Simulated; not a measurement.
## Zr₃S₂: 5 runs along one coordinate

System: Zr₃S₂ (5 atoms in the cell).
Method: DFT PBE, scalar-relativistic, plane waves, PAW, no spin polarisation.

The 5 runs differ only in the geometry, by a strain of the cell at fixed fractional positions. Against run 3, the strain is εzz = η. The structure derives from a Materials Project entry.

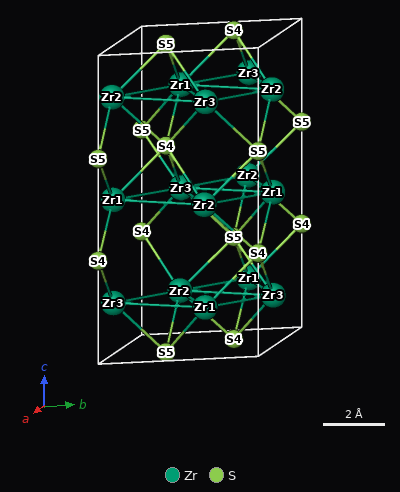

Figure 1. The structure of run 3 (ball-and-stick view of the cell 3 times as large as that of the calculation, set on its symmetry axes, seen slightly off an axis; atoms are numbered from 1 in the order of the input). An atom can appear more than once, as a periodic image.

## Input of run 3
```yaml
crystal:
  lattice:
    - [2.7504512434, 1.5879737658, 3.4803742106]
    - [-2.7504512434, 1.5879737658, 3.4803742106]
    - [0.0, -3.1759475315, 3.4803742107]
  atoms:
    - { symbol: Zr, position: [0.1621066357, 0.8378933643, 0.5] }
    - { symbol: Zr, position: [0.5, 0.1621066357, 0.8378933643] }
    - { symbol: Zr, position: [0.8378933643, 0.5, 0.1621066357] }
    - { symbol: S, position: [0.3347765468, 0.3347765468, 0.3347765468] }
    - { symbol: S, position: [0.6652234532, 0.6652234532, 0.6652234532] }
basis:
  ecutwfc: 420
kpoints:
  mp_grid: { grid: [12, 12, 12] }
hamiltonian:
  xc: pbe
scf:
  occupations: { method: gaussian, width: 0.15 }
output:
  forces: true
  stress: true
  eigenvalues: true
```

Command:
```bash
dft run input.yaml --threads 2 --pin off --max-ram 5120MiB --backend cpu --events-out ev --progress --plain --runs-dir out
```

Run 2 differs from it as follows:
```diff
-    - [2.7504512434, 1.5879737658, 3.4803742106]
-    - [-2.7504512434, 1.5879737658, 3.4803742106]
-    - [0.0, -3.1759475315, 3.4803742107]
+    - [2.7504512434, 1.5879737658, 3.3933648554]
+    - [-2.7504512434, 1.5879737658, 3.3933648554]
+    - [0.0, -3.1759475315, 3.3933648554]
```

## Results, with one run withheld

```csv
run,strain parameter η (%),"free energy per atom, from the lowest run given (meV)",pressure (GPa)
1,−5.0000,135.38,25.54
2,−2.5000,?,?
3,0.0000,28.14,14.83
4,2.5000,5.49,10.53
5,5.0000,0.00,6.81
```

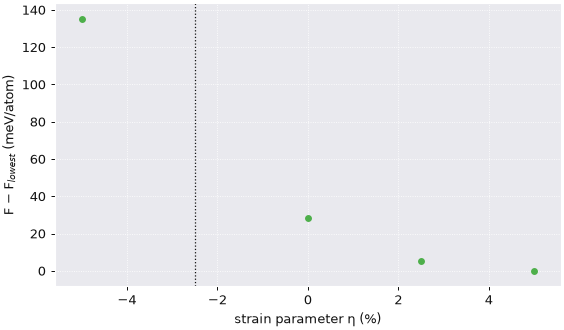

Figure 2. Free energy per atom of the runs given; the dotted line marks run 2.

Fit the runs given and predict run 2.

A quadratic polynomial in the coordinate, fitted to the 4 runs given, misses them by at most 0.76 meV per atom. With x = η − 0.6250, it reads F = 20.884 − 11.546 x + 1.563 x² (meV per atom). At run 2 it gives 72.23 meV per atom, and the run itself gives 70.49. The fit has its minimum at η = 4.3185 %.

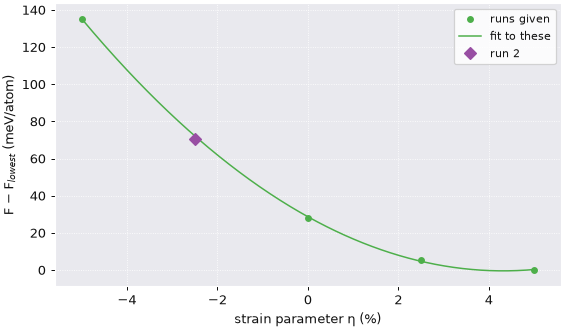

Figure 3. The fit and the withheld run.

## Output, shortened to warnings, some set-up lines, iterations and results (run 2)
```
Basis set: ecut = 420 eV, 1733 PW (Γ), exchange–correlation on 64×64×64 points (8 copies of the dense FFT grid, shifted against one another)
Symmetry: 6 space group operations
k-points: 189 of 1728 (time reversal used)
Initial density: superposition of atomic densities (neutral atoms: chi_scale 0, normalization atom), corrected by the library's trained network
[...]
SCF iter   1: F=—  HF=-14360.432238 eV  |F-HF|=—  |Δ(HF+E_count)|=         —  Δρ=6.78e-3  dr2=3.99e-2  ethr=1.77e-3  ⟨swp⟩=5.3  Hψ=22970  notcnv=0
SCF iter   2: F=—  HF=-14360.425059 eV  |F-HF|=—  |Δ(HF+E_count)|=   7.18e-3  Δρ=3.89e-3  dr2=1.23e-2  ethr=8.32e-5  ⟨swp⟩=1.0  Hψ=6993  notcnv=0
SCF iter   3: F=—  HF=-14360.425139 eV  |F-HF|=—  |Δ(HF+E_count)|=   8.00e-5  Δρ=7.53e-4  dr2=5.45e-4  ethr=2.56e-5  ⟨swp⟩=2.0  Hψ=7749  notcnv=0
SCF iter   4: F=—  HF=-14360.425185 eV  |F-HF|=—  |Δ(HF+E_count)|=   4.65e-5  Δρ=1.73e-4  dr2=3.74e-5  ethr=1.14e-6  ⟨swp⟩=2.3  Hψ=8783  notcnv=0
SCF iter   5: F=—  HF=-14360.425139 eV  |F-HF|=—  |Δ(HF+E_count)|=   4.62e-5  Δρ=3.71e-5  dr2=1.92e-6  ethr=7.80e-8  ⟨swp⟩=2.0  Hψ=7356  notcnv=0
SCF iter   6: F=—  HF=-14360.425139 eV  |F-HF|=—  |Δ(HF+E_count)|=   3.04e-7  Δρ=8.83e-6  dr2=1.34e-7  ethr=4.00e-9  ⟨swp⟩=2.6  Hψ=9025  notcnv=0
SCF iter   7: F=-14360.425139 eV  HF=-14360.425139 eV  |F-HF|=1.72e-9  |Δ(HF+E_count)|=   2.44e-8  Δρ=2.18e-6  dr2=5.72e-9  ethr=2.08e-10  ⟨swp⟩=4.4  Hψ=17961  notcnv=0
SCF 1 converged in 7 iterations: F = -14360.425139 eV  dr2 = 5.72e-9
SCF converged after 7 iterations
Free energy (F): -14360.425139 eV
Harris-Foulkes:  -14360.425139 eV  (|F-HF|=1.72e-9)
Internal energy: -14360.399384 eV  (E = F + TS)
E sigma→0 (E₀):  -14360.412261 eV
Entropy (-TS):   -0.025755 eV (-5.151 meV/atom)
Fermi energy:    14.928247 eV
--- Per-component energies (eV) ---
  E_band       = -189.963976
  E_kinetic    = 1240.943181
  E_local      = -2048.033614  (includes V_loc(G=0)·N_el)
  E_nonlocal   = 296.378864
  E_hartree    = 667.585342
  E_xc         = -689.885579
  E_vxc        = -762.313397  (∫ρ·V_xc dr)
  E_paw        = -10063.860169  (= ΣΔE_a)
  E_vpaw       = -252.111809  (= ΣTr[D̂ρ^β])
  E_aug_tail   = 0.000079  (compensation charges beyond the density's cutoff)
  E_ewald      = -3763.527488
  E_smearing   = -0.025755  (= −TS)
  E_closure    = -0.000000  (closes the sum)
  Σ components = -14360.425139   (vs F -14360.425139, Δ=0.00e0)
--- Forces (eV/Å), atoms counted from 1 ---
  atom   1  Zr    -0.45626322    -0.00000000     0.00000000
  atom   2  Zr     0.22813161    -0.39513554     0.00000000
  atom   3  Zr     0.22813161     0.39513554    -0.00000000
  atom   4  S     -0.00000000     0.00000000     0.04147319
  atom   5  S     -0.00000000    -0.00000000    -0.04147319
  max |Σ_I F_I| component: 1.85e-16 eV/Å
--- Stress (GPa, compression-positive) ---
       20.378270       0.000000       0.000000
        0.000000      20.378270      -0.000000
        0.000000      -0.000000      18.659351
  P = ⅓ Tr σ = 19.8053 GPa (198.053 kbar)
```

Timing: 5 timed runs behind this (PBE single point; inputs of 5 atoms) took 20 to 29 s of wall time each (median 21 s), on 2 threads of Arm Neoverse V1. The hosts were shared with other jobs. The program was a development build.
